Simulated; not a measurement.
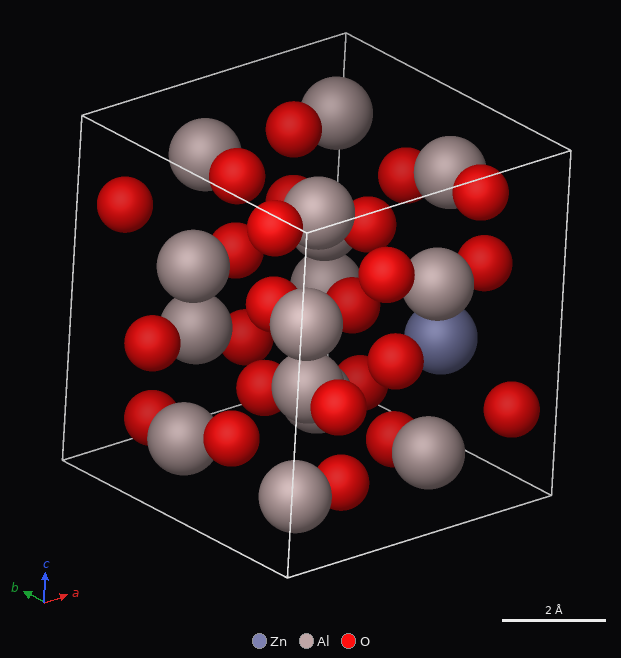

Shown here is a spheres-only view of the crystal, taken from a general direction. Atoms at the boundary of the simulation cell (the box) are drawn once for each face, edge or corner they touch. Cell: a = 7.015 Å, b = 7.015 Å, c = 7.015 Å, α = 85.77°, β = 85.77°, γ = 85.77°.

Caption:

Its composition is Al$_{15}$ZnO$_{24}$. The symmetry is that of R3 (No. 146), on a rhombohedral (trigonal R) lattice. Content of the cell: 15 Al, 1 Zn, 24 O (Z = 1). About every Zn there are six O at about 1.9 to 2.2 Å. About every Al there are six O in a distorted octahedral arrangement at about 1.8 to 2.0 Å. Some metal-metal contacts may not be counted.

The structure comes from a structure listed in the Materials Project, repeated into a supercell with a point defect put in. The atoms were relaxed in a fixed cell with DFT PBEsol, scalar-relativistic, plane waves, PAW.

Run time: the PBEsol relaxation behind this (40 atoms in its input) needed 25 s (wall time) on 8 threads of Intel Xeon at 2.5 GHz (Skylake/Cascade Lake), with a peak memory of 0.87 GiB. The host was shared, so the time is rough. The program was a development build.
